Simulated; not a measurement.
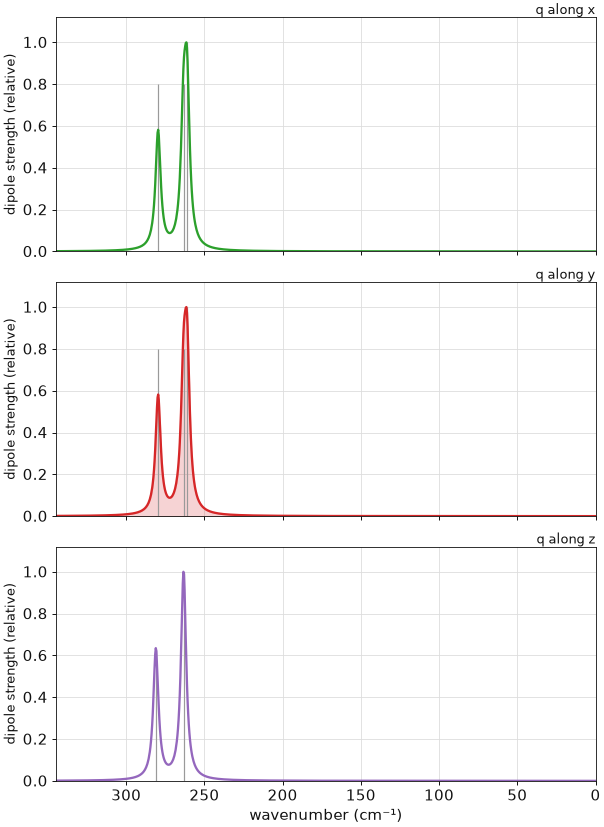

The figure shows the polar optical modes, transverse and longitudinal, for each direction of approach to the zone centre. Lines are broadened by Lorentzians of 4 cm⁻¹ full width; each panel is scaled to its strongest line.

How it was computed, with an electronic-structure code: optical phonons of an insulator on the approach to the zone centre along x, y and z with the field of polar modes, imaginary frequencies are negative; plane waves with PAW datasets. Level: PBEsol, no spin polarisation.

**For which of these solids was it computed?**
A. AlP, F-43m (No. 216), 20.2 Å³/atom
B. AlAs, F-43m (No. 216), 23.2 Å³/atom
C. GaAs, P6_3mc (No. 186), 22.6 Å³/atom

C, GaAs: strongest line at 263.3, highest clear line at 281.0 cm⁻¹. The others give: AlP, strongest line at 440.1, highest clear line at 494.1 cm⁻¹; AlAs, strongest line at 347.3, highest clear line at 383.1 cm⁻¹.

For AlAs, limits of the calculation: response not fully shown to be converged on the k mesh.

For AlP, limits of the calculation: response not fully shown to be converged on the k mesh.

For GaAs, limits of the calculation: a crossing between the sampled k points may be missed; response not fully shown to be converged on the k mesh.

Cost: 3 timed runs behind this (PBEsol phonon) took 22 s to 7.3 min of wall time each, on one thread of various AMD EPYC and Arm Neoverse processors. Launch command: `dft run input.yaml --threads 1 --pin off --max-ram 3072MiB --backend cpu --events-out ev --progress --plain --runs-dir out`. The hosts were shared, so the times are rough. The program was a development build.
